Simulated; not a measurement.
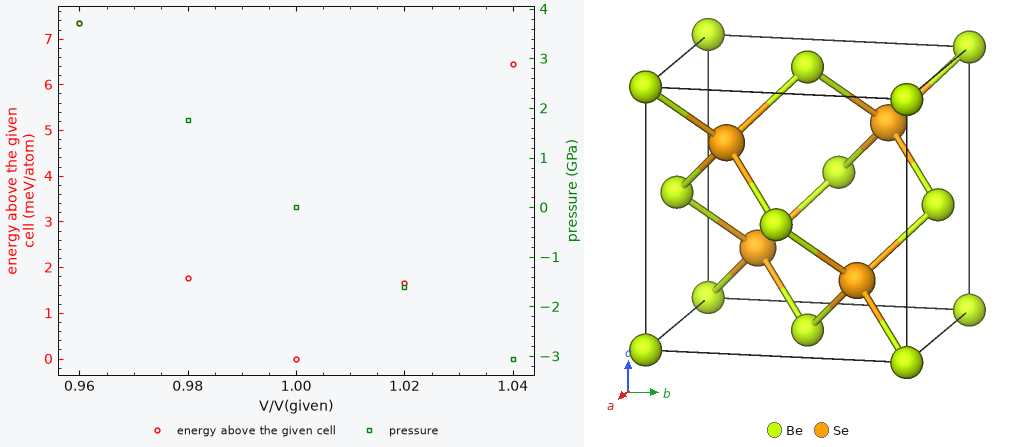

The figure shows the energy above the given cell and pressure against V/V(given) for BeSe, space group F-43m (No. 216). The conventional cell is drawn beside the plot.

Cell as given: a = 3.593 Å, b = 3.593 Å, c = 3.593 Å, α = 60.00°, β = 60.00°, γ = 60.00°; 2 atoms.

Method: plane-wave density functional theory, PAW datasets, Gaussian smearing 0.05 eV: equation of state, the given zero-pressure cell scaled in volume with shape and atoms relaxed (as far as symmetry leaves them free). Level: LDA, no spin polarisation. The state reached is without moments.

- exact exchange fraction: 0
- fraction rule: fixed
- exchange screening: 0 1/Å
- wave cutoff: 420 eV
- k mesh: 8×8×8

V(given) is 16.40 Å³/atom.

Where does the curve of the energy above the given cell have its lowest point?

Answer. The lowest computed point is at V/V(given) 1.00 (0.00 meV/atom).

How does the pressure vary with V/V(given)?

Answer. It falls from 3.71 GPa at V/V(given) 0.96 to −3.05 GPa at 1.04, and changes sign near 1.00.

Time and hardware: 5 of the runs behind this (LDA single point; inputs of 2 atoms) needed 0.47 to 0.53 s of wall time each (median 0.5 s), on 4 threads of Arm Neoverse V2. The hosts were shared with other jobs. The program was a development build.
